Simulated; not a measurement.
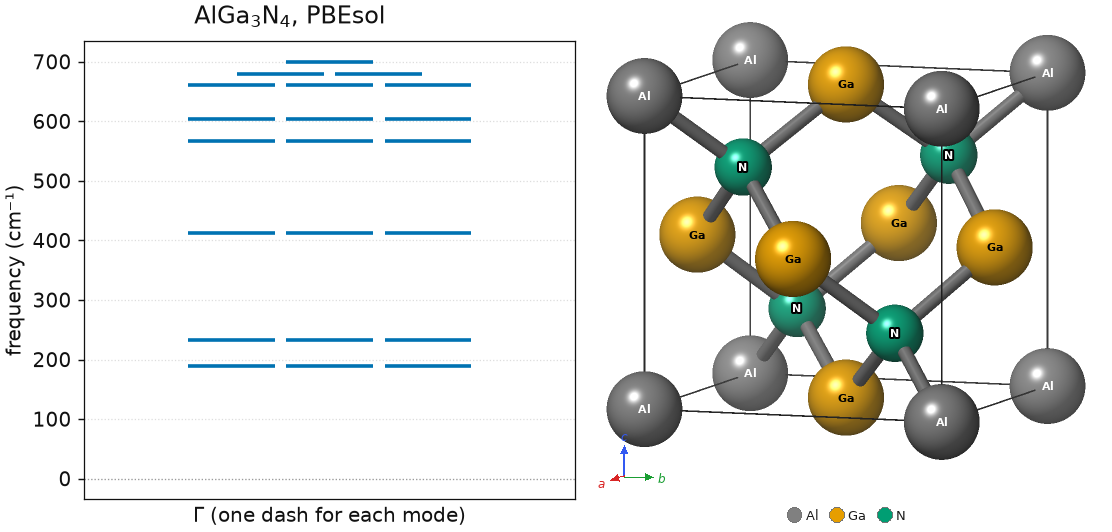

The picture above shows the zone-centre optical phonon frequencies (the three acoustic modes are left out) for AlGa₃N₄, space group P-43m (No. 215). The conventional cell is drawn beside the plot.

The given structure:
```xyz
8
Lattice="4.4524 0.0000 0.0000 0.0000 4.4524 0.0000 0.0000 0.0000 4.4524" Properties=species:S:1:pos:R:3 pbc="T T T"
Al    0.0000    0.0000    0.0000
Ga    2.2262    2.2262    0.0000
Ga    2.2262    0.0000    2.2262
Ga    0.0000    2.2262    2.2262
N     3.3617    3.3617    1.0906
N     3.3617    1.0906    3.3617
N     1.0906    3.3617    3.3617
N     1.0906    1.0906    1.0906
```

Computed with an electronic-structure code: harmonic phonon frequencies at the zone centre with atoms at rest in the given cell, without the long-range term of polar modes, the three translations left out, imaginary frequencies are negative; plane waves with PAW datasets, Γ-centred k mesh. Level: PBEsol, no spin polarisation.

- wave cutoff: 420 eV
- k mesh: 6×6×6
- occupations: fixed
- pressure: 2 GPa
- phonon method: linear response

Question: Is the structure dynamically stable by these modes?

Answer: No frequency is imaginary, so the structure is stable to these displacements (zone-boundary modes weren't tested here).

Question: Where does the highest mode lie?

Answer: The highest mode lies at 700.1 cm⁻¹ (without the field of polar modes).

Caveats: response not fully shown to be converged on the k mesh.

The computed values:

```tsv
frequency (cm⁻¹)
188.6
188.6
188.6
232.6
232.6
232.6
413.0
413.0
413.0
567.3
567.3
567.3
603.5
603.5
603.5
661.2
661.2
661.2
680.1
680.1
700.1
```

The PBEsol phonon run behind this needed 1.8 min (wall time) on 2 threads of Intel Xeon 6975P-C (Granite Rapids), with a peak memory of 1.9 GiB. Command: `dft run input.yaml --threads 2 --pin off --max-ram 6144MiB --backend cpu --events-out ev --progress --plain --runs-dir out`. The host was shared with other jobs. The program was a development build.
